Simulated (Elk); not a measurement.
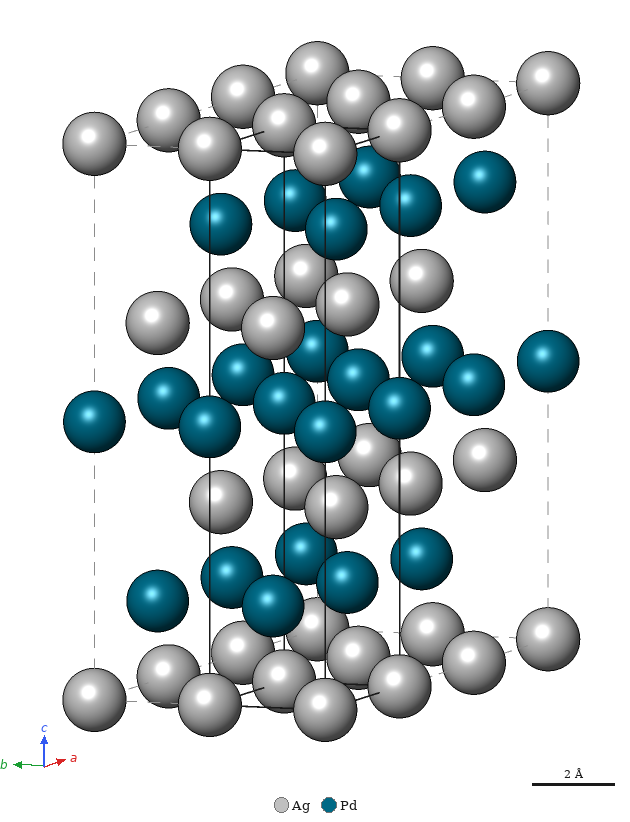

Drawn in the spheres-only manner and seen from a general direction. One conventional unit cell is drawn solid; the view covers 3×2×1 cells. Cell: a = 2.861 Å, b = 2.861 Å, c = 14.086 Å, α = 90.00°, β = 90.00°, γ = 120.00°.

State composition, symmetry and coordination.

Its composition is AgPd. It takes space group R-3m (No. 166) on a rhombohedral (trigonal R) lattice. Content of the cell: 3 Ag, 3 Pd (Z = 3). Ag is surrounded by six Ag and six Pd in a cuboctahedral arrangement (about 2.9 Å to Ag, 2.9 Å to Pd). The neighbours of Pd are six Ag and six Pd in a cuboctahedral arrangement (about 2.9 Å to Ag, 2.9 Å to Pd).

Its origin is a structure listed in the Materials Project. The cell was then strained or its atoms displaced on purpose. It was run through Elk as a DFT input.

Cost: the Elk run behind this (2 atoms in its input) took 1.7 min on one thread (processor not recorded).
